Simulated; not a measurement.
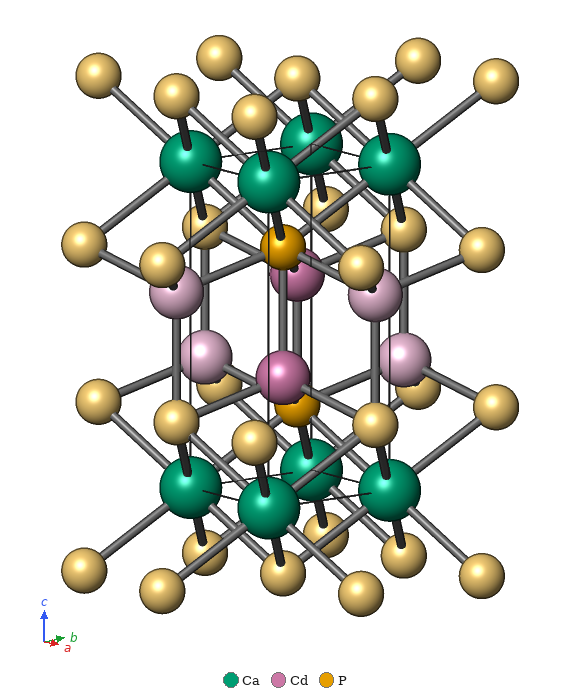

The figure gives a ball-and-stick picture of the atoms, viewed slightly off an axis. The wireframe shows the conventional unit cell. Atoms of adjacent cells appear where they bond to atoms in the box, in fainter colours.

CaCd$_{2}$P$_{2}$, CaAl₂Si₂ type, space group P-3m1 (No. 164), a = 4.312 Å, b = 4.312 Å, c = 7.062 Å, α = 90.00°, β = 90.00°, γ = 120.00°. Provenance: a structure as deposited in the Crystallography Open Database. Earlier steps of the study may have refined or changed the cell and positions. An electronic-structure calculation with the program was run on it.

This one geometry was computed with an electronic-structure code (DFT, plane waves, PAW) at four levels of theory: PBE, PBE with spin-orbit coupling, r2SCAN and PBEsol.

Which level gives the highest pressure at this volume, and what does that say about its equilibrium volume?

Answer. Highest: PBE (0.0 GPa) and PBE with spin-orbit coupling (-0.1 GPa), which points to the largest equilibrium volume. Lowest, with the smallest volume: PBEsol (-3.0 GPa). Levels within 0.5 GPa of each other can't be told apart.

How does the band gap change with the level of theory?

Answer. PBEsol: a gap of 0.72 eV, direct; PBE with spin-orbit coupling: a gap of 0.80 eV, direct; PBE: a gap of 0.82 eV, direct; r2SCAN: a gap of 1.29 eV, direct.

Collect the results in a table.

Answer.
| level | cutoff (eV) | k-mesh of the run's cell | gap (eV) | pressure (GPa) |
| --- | --- | --- | --- | --- |
| PBE | 420 | 9×9×4 | 0.82 | 0.0 |
| PBE with spin-orbit coupling | 420 | 9×9×4 | 0.80 | -0.1 |
| r2SCAN | 500 | 9×9×4 | 1.29 | -1.0 |
| PBEsol | 420 | 9×9×4 | 0.72 | -3.0 |

Gaps are taken on the k-mesh, the band path or extra points of each run.

Wall times with 5 atoms in the input: PBE single point, 76 s; PBEsol single point, 78 s; r2SCAN single point, 2.1 min; PBE single point with spin-orbit coupling, 3.8 min. They ran on one thread of Arm Neoverse V1. Launch command: `dft run input.yaml --threads 1 --pin off --max-ram 2560MiB --backend cpu --events-out ev --progress --plain --runs-dir out`. The times give a sense of scale, and aren't a controlled comparison. The hosts were shared, and the program was a development build.
